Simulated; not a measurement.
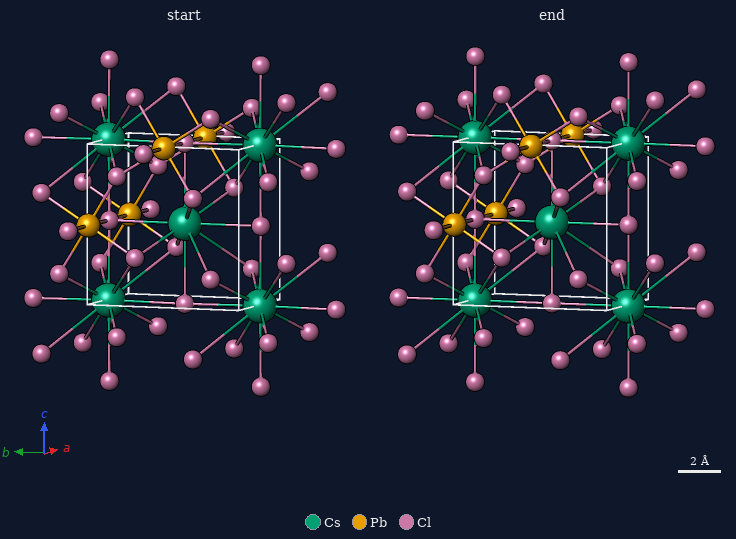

The structure of crystalline CsPbCl$_{3}$ (built on the database type) before (left) and after (right) a relaxation, at one scale.

The picture is a ball-and-stick view of the cell of the calculation, seen from a free direction.

Case: structure listed in a database for this formula (Amm2, No. 38).

Level of theory: DFT PBE, scalar-relativistic, plane waves, PAW.

Input
```yaml
crystal:
  lattice:
    - [5.76356648, 0.0, 0.0]
    - [0.0, 5.5591321595, 5.5671969669]
    - [0.0, -5.5591321595, 5.5671969669]
  atoms:
    - { symbol: Cs, position: [0.5, 0.99498888, 0.99498888] }
    - { symbol: Cs, position: [0.5, 0.4897937, 0.4897937] }
    - { symbol: Pb, position: [0.0, 0.49343078, 0.99215007] }
    - { symbol: Pb, position: [0.0, 0.99215007, 0.49343078] }
    - { symbol: Cl, position: [0.0, 0.6845871, 0.30188506] }
    - { symbol: Cl, position: [0.5, 0.98960809, 0.4917134] }
    - { symbol: Cl, position: [0.5, 0.4917134, 0.98960809] }
    - { symbol: Cl, position: [0.0, 0.80460917, 0.80460917] }
    - { symbol: Cl, position: [0.0, 0.18523076, 0.18523076] }
    - { symbol: Cl, position: [0.0, 0.30188506, 0.6845871] }
basis:
  ecutwfc: 420
kpoints:
  mp_grid: { grid: [6, 4, 4] }
hamiltonian:
  xc: pbe
scf:
  occupations: { method: gaussian, width: 0.02 }
output:
  forces: true
  stress: true
  eigenvalues: true
  write_density: true
  write_potential: true
  elf: true
  volumetric_format: npy
relax:
  adjacent_minimum: "off"
  f_tol: 0.01
  max_steps: 80
  cell: { stress_tol: 0.05 }
```

Run as
```bash
dft run input.yaml --threads 1 --pin off --max-ram 2560MiB --backend cpu --events-out ev --progress --plain --runs-dir out
```

> What changed between the two?

Cl8 moves most relative to the cell: 0.029 Å along [0 −1 −1]. By element the largest moves are Cl 0.029 Å, Cs 0.015 Å, Pb 0.004 Å. The volume changes by +3.2 %, with a 5.764 → 5.801 Å (+0.7 %), b = c 7.868 → 7.968 Å (+1.3 %). Some distances before and after: Cs2–Cl6 3.932 → 3.998 Å, Cs1–Cl6 3.908 → 3.970 Å, Cs2–Cl9 4.450 → 4.505 Å, Cs1–Cl10 4.481 → 4.527 Å. The space group, which depends on the tolerance, stays Amm2 (No. 38). After 4 accepted moves (5 points after the start) the energy has fallen by 2.7 meV per atom. The largest force component goes from 0.038 to 0.0025 eV/Å. The pressure goes from 0.75 to −0.01 GPa. At 1 point the geometry stayed and the basis and grid were re-selected for the new cell (energy shift of less than 0.05 meV per atom at most each time). Cost: 5.2 min on 1 thread of Intel(R) Xeon(R) Processor @ 2.70GHz, with other jobs on the host, peak memory 0.78 GiB.
